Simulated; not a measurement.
Sc

Input file:

```
crystal:
  lattice:
    - [-1.929902581, 1.929902581, 1.7289781858]
    - [1.929902581, -1.929902581, 1.7289781858]
    - [1.929902581, 1.929902581, -1.7289781858]
  atoms:
    - { symbol: Sc, position: [0.0, 0.0, 0.0] }
hamiltonian:
  xc: pbe
  pseudopotentials: { kind: paw }
kpoints:
  mp_grid: { grid: [10, 10, 10] }
scf:
  occupations: { method: fermi_dirac, width: 0.05 }
output:
  forces: true
  stress: true
  eigenvalues: true
  write_density: true
  write_potential: true
  elf: true
  volumetric_format: npy
```

Run with:

```sh
dft run input.yaml --threads 1 --pin off --max-ram 2560MiB --backend cpu --events-out ev --progress --plain --runs-dir out
```

Below, planes, directions and counts refer to the conventional cell (a = 3.86 Å, b = 3.86 Å, c = 3.46 Å, α = 90.00°, β = 90.00°, γ = 90.00°).

Space group I4/mmm; a cell that goes back to a database of computed crystals (as listed there, or changed since), not necessarily the ambient phase.

All numbers below come from Kohn-Sham DFT of a periodic cell, PBE, built-in PAW.

Predict the valence pseudo-density and electron localisation function between the atoms.

Sc–Sc (3.23 Å): the density is about 0.1 e/Å³ at the midpoint; the ELF is about 0.15 at the midpoint: no localised pair shows between them.
Sc–Sc (3.46 Å): ρ is about 0.12 e/Å³ halfway; the ELF is about 0.45 at the midpoint.

Metal or insulator at this level of theory?

It is metallic or semimetallic at this level of theory: no gap opens.

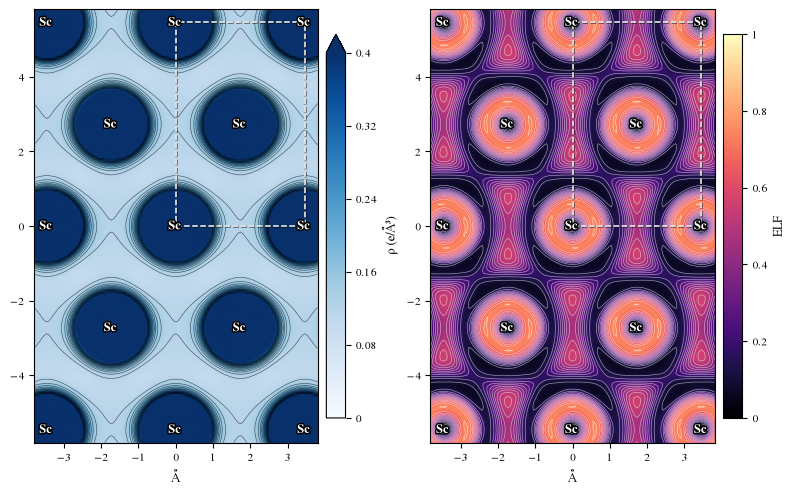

Computed valence pseudo-density and electron localisation function on the (11̄0) plane of the conventional cell, in this order. 

In a PAW calculation such maps are meaningful between the atoms, not at the nuclei.

A run of the PBE single point behind this took 1.9 s of wall time on one thread of Intel Xeon at 2.3 GHz, with a peak memory of 0.33 GiB. The host was shared, and the program was a development build.
